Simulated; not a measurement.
Geometry optimisation.

Program: an electronic-structure code.

```
crystal:
  lattice:
    - [-2.175, 2.175, 7.255]
    - [2.175, -2.175, 7.255]
    - [2.175, 2.175, -7.255]
  atoms:
    - { symbol: Cs, position: [0.343, 0.343, 0.0] }
    - { symbol: Cs, position: [0.657, 0.657, 0.0] }
    - { symbol: Hg, position: [0.0, 0.0, 0.0] }
    - { symbol: O, position: [0.136, 0.136, 0.0] }
    - { symbol: O, position: [0.864, 0.864, 0.0] }
basis:
  ecutwfc: 500
kpoints:
  mp_grid: { grid: [10, 10, 10] }
hamiltonian:
  xc: r2scan
scf:
  occupations: { method: gaussian, width: 0.02 }
output:
  forces: true
  stress: true
  eigenvalues: true
relax:
  adjacent_minimum: "off"
  f_tol: 0.005
  max_steps: 80
  cell: { stress_tol: 0.05 }
```

How does the optimisation go?

The optimisation met its thresholds at geometry 6, counting the start as the first. The energy fell by about 9.4 meV/atom from the first step to the last. The largest force component goes from about 0.3 eV/Å at the start to 4 × 10⁻⁴ eV/Å at the end. The volume grows from 27.46 to 28.40 Å³ per atom (+3.4 %), as the pressure goes from 0.57 GPa to about 0 GPa.

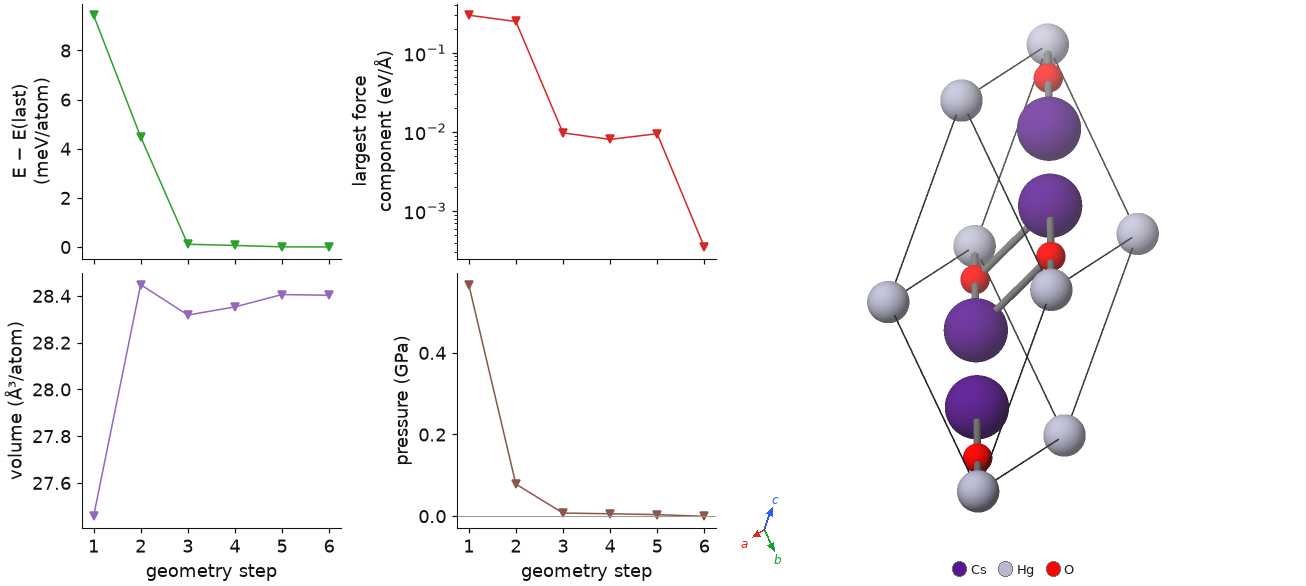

Beside the plot: the structure at the start.

History of the run, step by step. Atoms and cell relax. A closing SCF on a freshly chosen basis isn't drawn.

A run of the r2SCAN cell relaxation behind this (5 atoms in its input) needed 19 min of wall time on one thread of Intel Xeon at 2.5 GHz (Skylake/Cascade Lake). Launch command: `dft run input.yaml --threads 1 --pin off --max-ram 2560MiB --backend cpu --events-out ev --progress --plain --runs-dir out`. The host was shared with other jobs. The program was a development build.
